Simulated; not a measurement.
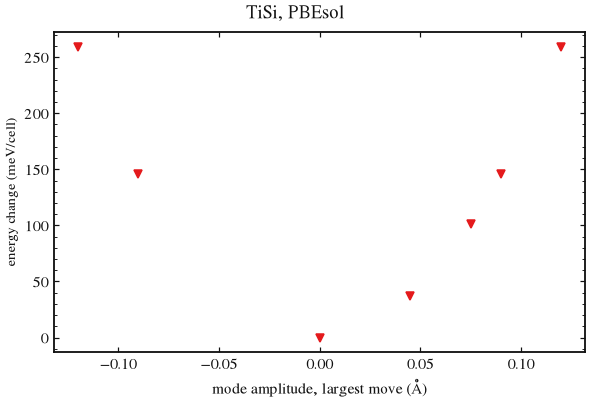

The picture above shows the energy change against mode amplitude for TiSi, space group Cmmm (No. 65).

The given structure:
```yaml
crystal:
  lattice:
    - [3.60079, 0.00000, 0.00000]
    - [0.00000, 7.57857, 0.00000]
    - [0.00000, 0.00000, 4.14290]
  atoms:
    - { symbol: Ti, position: [0.00000, 0.50000, 0.05075] }
    - { symbol: Ti, position: [0.50000, 0.50000, 0.55075] }
    - { symbol: Ti, position: [0.50000, 0.00000, 0.55075] }
    - { symbol: Ti, position: [0.00000, 0.00000, 0.05075] }
    - { symbol: Si, position: [0.00000, 0.75000, 0.55075] }
    - { symbol: Si, position: [0.00000, 0.25000, 0.55075] }
    - { symbol: Si, position: [0.50000, 0.25000, 0.05075] }
    - { symbol: Si, position: [0.50000, 0.75000, 0.05075] }
```

Displacement pattern for amplitude 1 (x, y, z for each atom, in the order of the cell):
```json
{"atom": "Ti1", "x": "0.00", "y": "-1.00", "z": "0.00"}
{"atom": "Ti2", "x": "0.00", "y": "-1.00", "z": "0.00"}
{"atom": "Ti3", "x": "0.00", "y": "1.00", "z": "0.00"}
{"atom": "Ti4", "x": "0.00", "y": "1.00", "z": "0.00"}
{"atom": "Si5", "x": "0.00", "y": "0.00", "z": "0.00"}
{"atom": "Si6", "x": "0.00", "y": "0.00", "z": "0.00"}
{"atom": "Si7", "x": "0.00", "y": "0.00", "z": "0.00"}
{"atom": "Si8", "x": "0.00", "y": "0.00", "z": "0.00"}
```

Calculation: a normal mode of the cell frozen into a crystal at growing amplitude, by plane-wave density functional theory with PAW datasets, free energies less that of the undisturbed cell; scalar-relativistic. Level: PBEsol, no spin polarisation.

- wave cutoff: 420 eV
- k mesh: 12×6×10
- occupations: Gaussian
- smearing width: 0.15 eV
- k shift: (0, 0, 0) (mesh steps)
- start: relaxed

The points at mode amplitude −0.09, −0.03, 0.06 and 0.12 follow from computed ones by symmetry.

The points at mode amplitude −0.060 Å, −0.030 Å, 0.015 Å, 0.030 Å, 0.060 Å and 0.105 Å are left out of the plot. What values does the calculation give there?

| mode amplitude, largest move (Å) | energy change (meV/cell) |
| --- | --- |
| −0.060 | 65.1 |
| −0.030 | 16.4 |
| 0.015 | 4.1 |
| 0.030 | 16.4 |
| 0.060 | 65.1 |
| 0.105 | 198.3 |

Time and hardware: 9 of the runs behind this (PBEsol single point; inputs of 8 atoms) took 17 to 25 s of wall time each (median 23 s), on 2 threads of Arm Neoverse V2. Launch command: `dft run input.yaml --threads 2 --pin off --max-ram 5120MiB --backend cpu --events-out ev --progress --plain --runs-dir out`. The hosts were shared with other jobs. The program was a development build.
